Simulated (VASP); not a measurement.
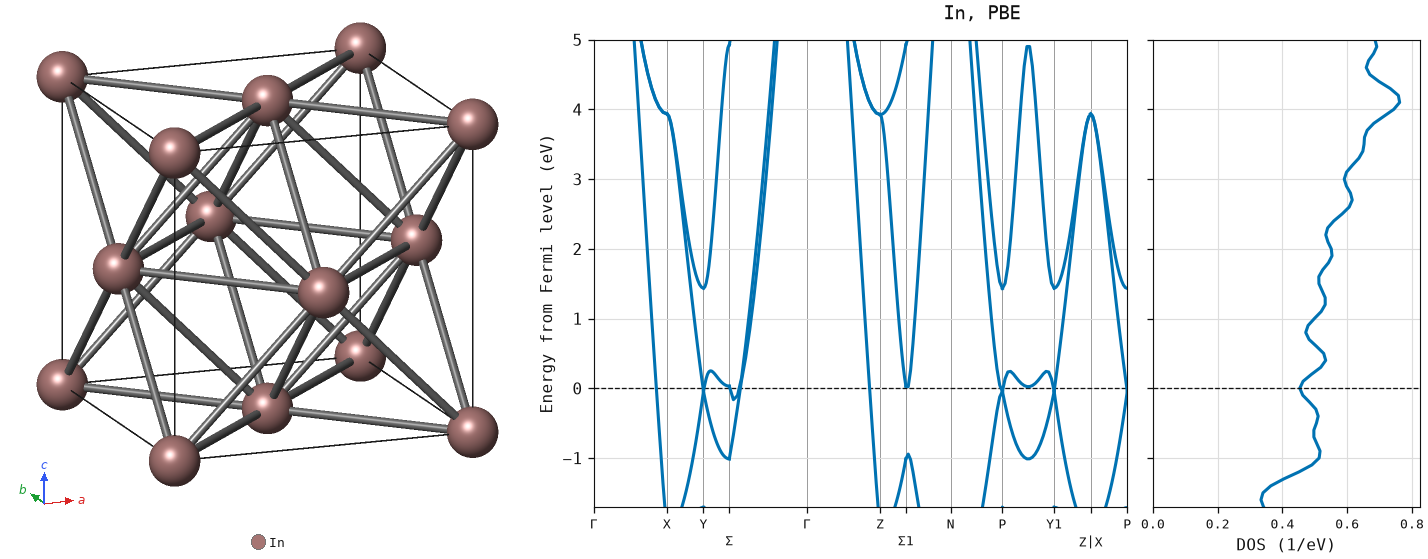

Band structure and density of states, beside the structure. Energies are counted from the Fermi level. The DOS curve is built from the levels of the k mesh with Gaussians 0.55 eV wide, which also blur the band edges; ripples of that width can come from the mesh.

The material is In, space group I4/mmm, 1 atom in the primitive cell; a = 3.387 Å, b = 3.387 Å, c = 3.387 Å, α = 119.97°, β = 119.97°, γ = 90.04°.

Method: PBE, VASP PAW PBE potentials, release 64 (In_d), no spin polarisation, no spin-orbit coupling, 18×18×18 k mesh, 520 eV cutoff, Gaussian smearing of 0.1 eV (VASP 6.6.1).

Q: Is there a gap at the Fermi level?

A: A metal: bands cross the Fermi level along this path.

Q: What is the density of states at the Fermi level?

A: The density of states at the Fermi level is about 0.47 per eV and cell (mean within 0.25 eV).

Spin-orbit coupling is left out, which matters for In. The cell was derived from a database entry in an earlier step, so it needn't be the measured one. Bands are joined in order of energy, so crossings between the computed points show as kinks or gaps. In reduced coordinates of the cell that was run, X is (0, 0, 0.5), Y is (−0.25, 0.25, 0.5), Σ is (−0.375, 0.375, 0.375), Z is (0.5, 0.5, −0.5), Σ1 is (0.375, 0.625, −0.375), N is (0, 0.5, 0), P is (0.25, 0.25, 0.25) and Y1 is (0.5, 0.5, −0.25).

Time and hardware: the PBE band structure behind this took 2.3 min of wall time on one MPI rank of Intel Xeon Platinum 8488C (Sapphire Rapids). The command was `mpirun -np 1 vasp_std > vasp.out`. The host was shared, so the time is rough.
